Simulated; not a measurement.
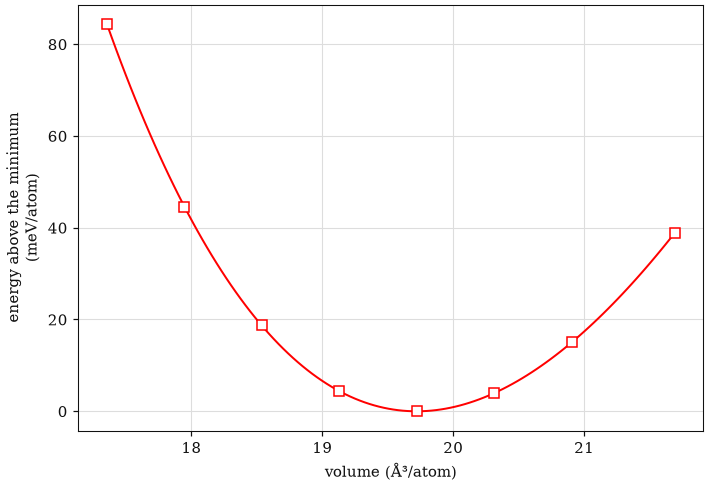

The figure shows the energy above the minimum against volume.

Method: third-order Birch-Murnaghan fit to density functional energies at scaled volumes of the given relaxed cell, shape and atoms relaxed at each volume; energies count from the fitted minimum; plane waves with PAW datasets, Γ-centred k mesh. Level: PBE, no spin polarisation.

Q: For which of these solids was it computed?
A. HgS, F-43m (No. 216)
B. BaSrO₂, P4/mmm (No. 123)
C. RbCl, Pm-3m (No. 221)

A: B, BaSrO₂: energy above the minimum from 0.0 meV/atom to 84.4 meV/atom, V0 19.72 Å³/atom, B0 75.3 GPa. The others give: RbCl, energy above the minimum from 0.0 meV/atom to 31.9 meV/atom, V0 32.04 Å³/atom, B0 16.5 GPa; HgS, energy above the minimum from 0.0 meV/atom to 78.3 meV/atom, V0 26.89 Å³/atom, B0 50.3 GPa.

For HgS, limits of the calculation: bands touch, and spin-orbit coupling could open a gap.

Timing: 24 of the runs behind this (inputs of 2 to 4 atoms) took 1.1 to 49 s of wall time each (median 5.1 s), on one thread of Arm Neoverse V1. The hosts were shared with other jobs. The program was a development build.
